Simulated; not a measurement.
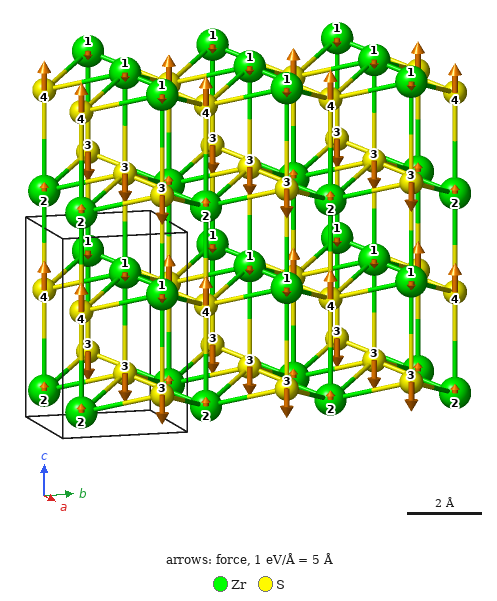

Starting geometry of solid ZrS (set up in P4/nmm) with the computed forces as orange arrows. A ball-and-stick model of the cell of the calculation, repeated 2 × 3 × 2 with one cell outlined, seen slightly off an axis.

Method: DFT PBE+D3(BJ), scalar-relativistic, plane waves, PAW. Settings: plane-wave cutoff 420 eV; k-point mesh 14 × 14 × 8; occupations gaussian; smearing width 0.1 eV; no spin polarisation; cell and atoms relaxed; force threshold 0.01 eV/Å; at most 80 steps.

Q: Is this structure relaxed? If not, where do the atoms go?

A: It isn't relaxed: the largest force vector, on S atoms, is 0.16 eV/Å. The atoms end up moving mostly along the starting forces (cosine between the two patterns 0.99). The largest moves relative to the cell, 0.057 Å, are those of S3 and S4. S3 goes along −c. By element the largest moves are S 0.057 Å, Zr 0.026 Å. Cell: a = b 3.538 → 3.572 Å (+1.0 %), c 5.520 → 5.424 Å (−1.7 %). Volume +0.2 %. Among the contacts that change: Zr1–S3 2.732 → 2.653 Å, Zr1–Zr2 3.231 → 3.260 Å, Zr1–S3 (another image) 2.788 → 2.771 Å. Bond angles that change, for instance: Zr2–S3–Zr2 149.3° → 153.6°, S4–Zr1–S4 149.3° → 153.6°, Zr1–S3–Zr2 74.6° → 76.8°. The space group stays P4/nmm (No. 129). Over 4 accepted moves (6 points after the start) the energy falls by 5.4 meV per atom. The largest force component goes from 0.16 to 0.0015 eV/Å. Pressure: 0.21 GPa at the start and 0.01 GPa at the end. The line search rejected the trial step at point 2 of the run, counted from 0. At 1 point the geometry stayed and the basis and grid were re-selected for the new cell (energy shift of less than 0.05 meV per atom at most each time). The run took 120 s on 1 thread of Arm Neoverse V1, with other jobs on the host, peak memory 0.51 GiB.
